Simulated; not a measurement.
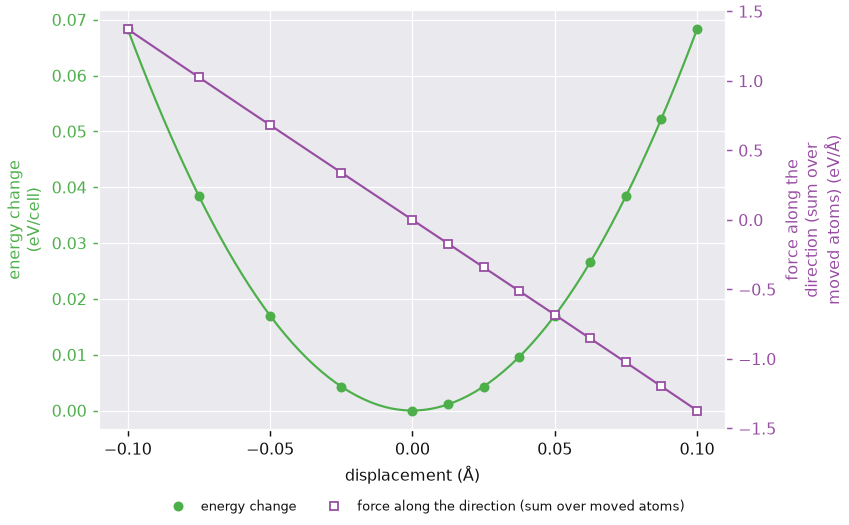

Method: all atoms of one element of a crystal moved along a line, all else fixed, by plane-wave density functional theory with PAW datasets, free energies less that of the undisturbed cell; scalar-relativistic. Level: PBEsol, no spin polarisation.

- wave cutoff: 420 eV
- k mesh: 8×6×6
- occupations: Gaussian
- smearing width: 0.05 eV
- k shift: (0, 0, 0) (mesh steps)
- start: as given
- moved element: Sn
- direction: (0.7071, 0.7071, 0) (Cartesian unit vector)

The given structure:
```yaml
crystal:
  lattice:
    - [3.35500, 0.00000, 0.00000]
    - [0.00000, 5.67410, 0.00000]
    - [0.00000, 0.00000, 4.22197]
  atoms:
    - { symbol: Sn, position: [0.00000, 0.23191, 0.51314] }
    - { symbol: Sn, position: [0.50000, 0.76809, 0.01314] }
    - { symbol: O, position: [0.00000, 0.89125, 0.73686] }
    - { symbol: O, position: [0.50000, 0.10875, 0.23686] }
```

Energy change and force along the direction (sum over moved atoms) against displacement for SnO, space group Pmn2_1 (No. 31).

The points at displacement −0.075, −0.025, 0.05 and 0.1 follow from computed ones by symmetry.

The energy rises on both sides of the starting structure, which is therefore the lowest of these points. The energy change is 0.0683 eV/cell at displacement −0.1000 Å and 0.0683 eV/cell at 0.1000 Å; the lowest computed point is at displacement 0.0000 Å (0.0000 eV/cell), and no other minimum shows. The force along the direction (sum over moved atoms) falls from 1.37 eV/Å at displacement −0.1000 Å to −1.37 eV/Å at 0.1000 Å, and changes sign near 0.000 Å. The harmonic force constant k (E = k x²/2 near the start) is 13.6 eV/Å².

Note: reference crystal is not relaxed.

Cost: 9 of the runs behind this (PBEsol single point; inputs of 4 atoms) took 5.1 to 36 s of wall time each (median 24 s), on 1 to 2 threads of Arm Neoverse V1 or Arm Neoverse V2. Launch command of the longest: `dft run input.yaml --threads 1 --pin off --max-ram 2560MiB --backend cpu --events-out ev --progress --plain --runs-dir out`. The hosts were shared, so the times are rough. The program was a development build.
